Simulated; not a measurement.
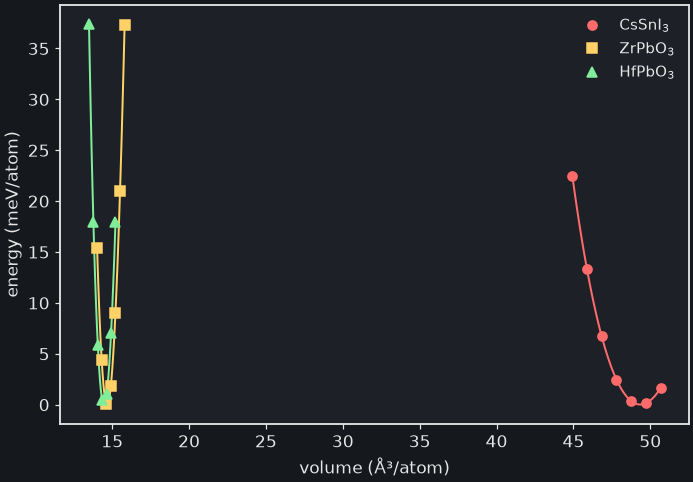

The plot gives the computed energy against volume, with one curve for each compound, for CsSnI₃, HfPbO₃ and ZrPbO₃ (all in space group Pm-3m (No. 221)).

Calculation: all-electron LAPW DFT, no spin polarisation; energies at scaled volumes of the given cell, shape and fractions fixed, counted from the fit's minimum, third-order Birch-Murnaghan fit. Level: PBE.

- occupations: Fermi–Dirac
- smearing width: 0.05 eV
- potentials: all electron LAPW, scalar relativistic

Settings that differ: CsSnI3: k mesh 5×5×5; ZrPbO3: k mesh 6×6×6; HfPbO3: k mesh 7×7×7.

**Order the curves by fitted equilibrium volume, smallest first.**

HfPbO₃ 14.463, ZrPbO₃ 14.671, CsSnI₃ 49.345 Å³/atom.

**Order the curves by fitted bulk modulus, smallest first.**

CsSnI₃ 15.3, ZrPbO₃ 155.7, HfPbO₃ 162.0 GPa.

Note: spin-orbit coupling left out, heavy elements (ZrPbO3, HfPbO3).

The computed values:

CsSnI₃:
```tsv
volume (Å³/atom)	energy (meV/atom)
44.93	22.51
45.89	13.29
46.84	6.70
47.80	2.46
48.75	0.35
49.71	0.13
50.66	1.61
```

ZrPbO₃:
```tsv
volume (Å³/atom)	energy (meV/atom)
14.02	15.37
14.32	4.38
14.61	0.11
14.91	1.86
15.21	9.03
15.51	21.02
15.81	37.35
```

HfPbO₃:
```tsv
volume (Å³/atom)	energy (meV/atom)
13.49	37.42
13.78	17.90
14.06	5.83
14.35	0.44
14.64	1.05
14.93	7.07
15.21	17.95
```

Cost: 3 timed runs behind this (PBE equation of state; inputs of 5 atoms) needed 46 to 79 s of wall time each, on 4 threads of various Arm Neoverse and Intel Xeon processors. The hosts were shared, so the times are rough. The program was a development build.
